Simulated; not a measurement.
## Energy of TiAl$_{3}$ along a strain of the cell

System: TiAl$_{3}$ (C2/m, 4 atoms in the cell).
Method: DFT PBEsol, scalar-relativistic, plane waves, PAW, PAW set soft_1, no spin polarisation.

The 5 runs differ only in the geometry, by a strain of the cell at fixed fractional positions. Against run 3, the strain is εxx = −0.48 η, εyy = −0.48 η and εzz = η. The structure derives from a Materials Project entry.

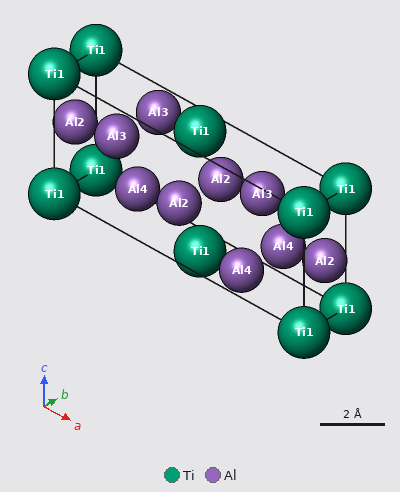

Figure 1. The structure of run 3 (spheres-only view of the cell 2 times as large as that of the calculation, set on its symmetry axes, seen slightly off an axis; atoms are numbered from 1 in the order of the input). An atom can appear more than once, as a periodic image.

### Input of run 3
```yaml
crystal:
  lattice:
    - [-1.9297940809, 1.9297940809, 4.1769229202]
    - [1.9297940809, -1.9297940809, 4.1769229202]
    - [1.9297940809, 1.9297940809, -4.1769229202]
  atoms:
    - { symbol: Ti, position: [0.0, 0.0, 0.0] }
    - { symbol: Al, position: [0.5, 0.5, 0.0] }
    - { symbol: Al, position: [0.75, 0.2302628566, 0.4802628566] }
    - { symbol: Al, position: [0.25, 0.7697371434, 0.5197371434] }
basis:
  ecutwfc: 520.0
kpoints:
  mp_grid: { grid: [14, 14, 14] }
hamiltonian:
  xc: pbesol
  pseudopotentials: { kind: paw, paw: { folder: soft_1 } }
scf:
  occupations: { method: gaussian, width: 0.15 }
output:
  forces: true
  stress: true
  eigenvalues: true
```

Command:
```bash
dft run input.yaml --threads 2 --pin off --max-ram 4096MiB --backend cpu --events-out ev --progress --plain --runs-dir out
```

Lattice vectors (Å) and fractional positions of run 3:
```
  -1.929794    1.929794    4.176923
   1.929794   -1.929794    4.176923
   1.929794    1.929794   -4.176923
Ti  0.000000  0.000000  0.000000
Al  0.500000  0.500000  0.000000
Al  0.750000  0.230263  0.480263
Al  0.250000  0.769737  0.519737
```

Run 4 differs from it as follows:
```diff
-    - [-1.9297940809, 1.9297940809, 4.1769229202]
-    - [1.9297940809, -1.9297940809, 4.1769229202]
-    - [1.9297940809, 1.9297940809, -4.1769229202]
+    - [-1.8630291, 1.8630291, 4.4762826053]
+    - [1.8630291, -1.8630291, 4.4762826053]
+    - [1.8630291, 1.8630291, -4.4762826053]
```

### Results, with one run withheld

| run | strain parameter η (%) | free energy per atom, from the lowest run given (meV) | pressure (GPa) |
| --- | --- | --- | --- |
| 1 | −4.7814 | 53.33 | 1.30 |
| 2 | −2.3958 | 20.17 | 0.77 |
| 3 | 0.0000 | 0.00 | 0.48 |
| 4 | 7.1670 | ? | ? |
| 5 | 9.5526 | 67.68 | 2.40 |

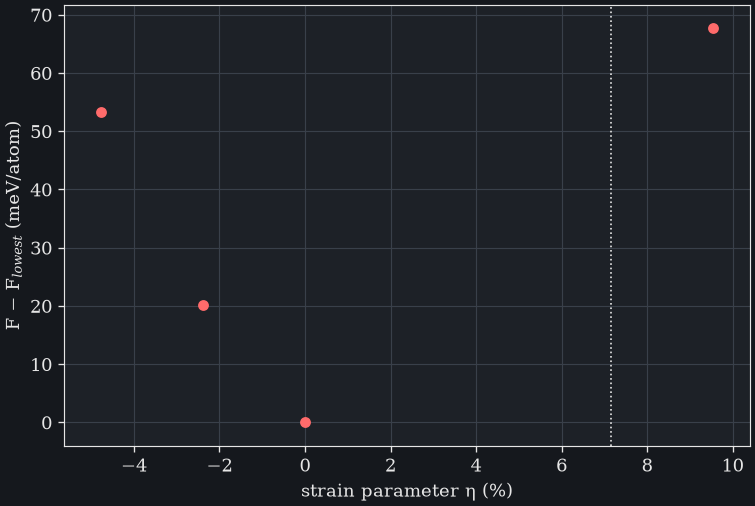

Figure 2. Free energy per atom of the runs given; the dotted line marks run 4.

Estimate the energy of run 4 from the others.

A quadratic polynomial in the coordinate, fitted to the 4 runs given, misses them by at most 0.46 meV per atom. With x = η − 0.5939, it reads F = −2.2747 − 3.5602 x + 1.2688 x² (meV per atom). At run 4 it gives 29.14 meV per atom, and the run itself gives 27.55. The fit has its minimum at η = 1.9969 %. The fit misses that run by 1.59 meV per atom.

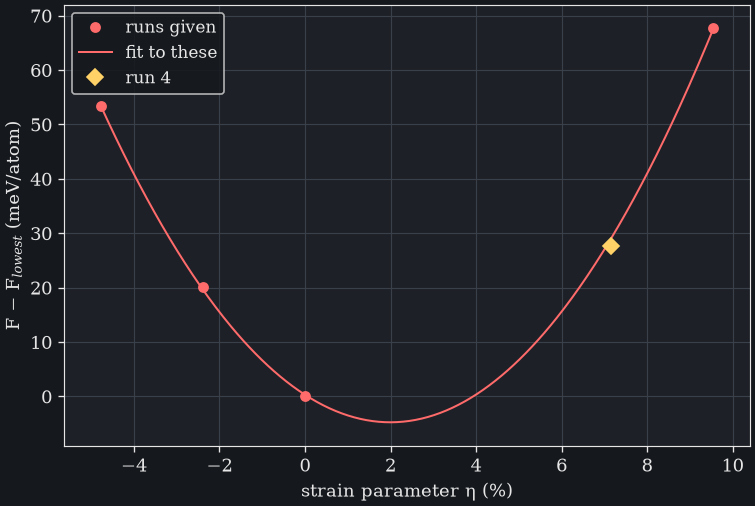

Figure 3. The fit and the withheld run.

### Output, shortened to warnings, some set-up lines, iterations and results (run 4)
```
Warning: [file] the record states the generating functional pbe (its physics header spells it `PBE`), which answers neither for hamiltonian.xc's functional nor for the pbesol family's — results may be inconsistent (PPs are generated against a specific XC)
Warning: [file] the record states the generating functional pbe (its physics header spells it `PBE`), which answers neither for hamiltonian.xc's functional nor for the pbesol family's — results may be inconsistent (PPs are generated against a specific XC)
Basis set: ecut = 520 eV, 1669 PW (Γ), exchange–correlation on 80×80×80 points (8 copies of the dense FFT grid, shifted against one another)
Symmetry: 4 space group operations
k-points: 744 of 2744
Initial density: superposition of atomic densities (chi_scale 0.1, normalization cell, long waves kept (reshape's long-wave potential 0.00 eV rms))
[...]
SCF iter   1: F=—  HF=-4049.359682 eV  |F-HF|=—  |Δ(HF+E_count)|=         —  Δρ=3.10e-2  dr2=7.70e-1  ethr=3.10e-3  ⟨swp⟩=5.3  Hψ=57812  notcnv=0
SCF iter   2: F=—  HF=-4049.140909 eV  |F-HF|=—  |Δ(HF+E_count)|=   2.19e-1  Δρ=1.93e-2  dr2=3.38e-1  ethr=3.10e-3  ⟨swp⟩=2.0  Hψ=20201  notcnv=0  defer=28
SCF iter   3: F=—  HF=-4048.976443 eV  |F-HF|=—  |Δ(HF+E_count)|=   1.64e-1  Δρ=2.11e-3  dr2=2.64e-3  ethr=1.61e-3  ⟨swp⟩=2.4  Hψ=18506  notcnv=0  defer=29
SCF iter   4: F=—  HF=-4048.975325 eV  |F-HF|=—  |Δ(HF+E_count)|=   1.12e-3  Δρ=5.85e-4  dr2=1.80e-4  ethr=1.26e-5  ⟨swp⟩=2.7  Hψ=19400  notcnv=0  defer=31
SCF iter   5: F=—  HF=-4048.975265 eV  |F-HF|=—  |Δ(HF+E_count)|=   5.97e-5  Δρ=9.20e-5  dr2=7.76e-6  ethr=8.57e-7  ⟨swp⟩=2.0  Hψ=15932  notcnv=0  defer=31
SCF iter   6: F=—  HF=-4048.975264 eV  |F-HF|=—  |Δ(HF+E_count)|=   9.71e-7  Δρ=1.69e-5  dr2=1.90e-7  ethr=3.70e-8  ⟨swp⟩=2.2  Hψ=13689  notcnv=0  defer=32
SCF iter   7: F=-4048.975264 eV  HF=-4048.975264 eV  |F-HF|=3.28e-9  |Δ(HF+E_count)|=   3.26e-8  Δρ=2.78e-6  dr2=4.82e-9  ethr=4.76e-10  ⟨swp⟩=5.1  Hψ=46167  notcnv=0
SCF 1 converged in 7 iterations: F = -4048.975264 eV  dr2 = 4.82e-9
SCF converged after 7 iterations
Free energy (F): -4048.975264 eV
Harris-Foulkes:  -4048.975264 eV  (|F-HF|=3.28e-9)
Internal energy: -4048.959629 eV  (E = F + TS)
E sigma→0 (E₀):  -4048.967447 eV
Entropy (-TS):   -0.015635 eV (-3.909 meV/atom)
Fermi energy:    9.671738 eV
--- Per-component energies (eV) ---
  E_band       = -149.578655
  E_kinetic    = 351.815855
  E_local      = -1253.595693  (includes V_loc(G=0)·N_el)
  E_nonlocal   = 94.406530
  E_hartree    = 538.794562
  E_xc         = -229.194859
  E_vxc        = -235.222092  (∫ρ·V_xc dr)
  E_paw        = -2388.357145  (= ΣΔE_a)
  E_vpaw       = -184.571098  (= ΣTr[D̂ρ^β])
  E_aug_tail   = -0.000023  (compensation charges beyond the density's cutoff)
  E_ewald      = -1163.025657
  E_core_change = 0.196802  (= ΣΔE_core)
  E_smearing   = -0.015635  (= −TS)
  E_closure    = -0.000000  (closes the sum)
  Σ components = -4048.975264   (vs F -4048.975264, Δ=0.00e0)
--- Forces (eV/Å), atoms counted from 1 ---
  atom   1  Ti     0.00000000     0.00000000     0.00000000
  atom   2  Al     0.00000000     0.00000000     0.00000000
  atom   3  Al     1.04322768     0.00000000    -0.00649903
  atom   4  Al    -1.04322768     0.00000000     0.00649903
  max |Σ_I F_I| component: 8.67e-19 eV/Å
--- Stress (GPa, compression-positive) ---
        5.936275       0.000000       0.782726
        0.000000       6.524778      -0.000000
        0.782727      -0.000000      -8.256353
  P = ⅓ Tr σ = 1.4016 GPa (14.016 kbar)
```

Warnings of the run: the PAW datasets were made with another functional.

Timing: 5 timed runs behind this (PBEsol single point; inputs of 4 atoms) needed 50 to 56 s of wall time each (median 52 s), on 2 threads of Arm Neoverse N1. The hosts were shared, so the times are rough. The program was a development build.
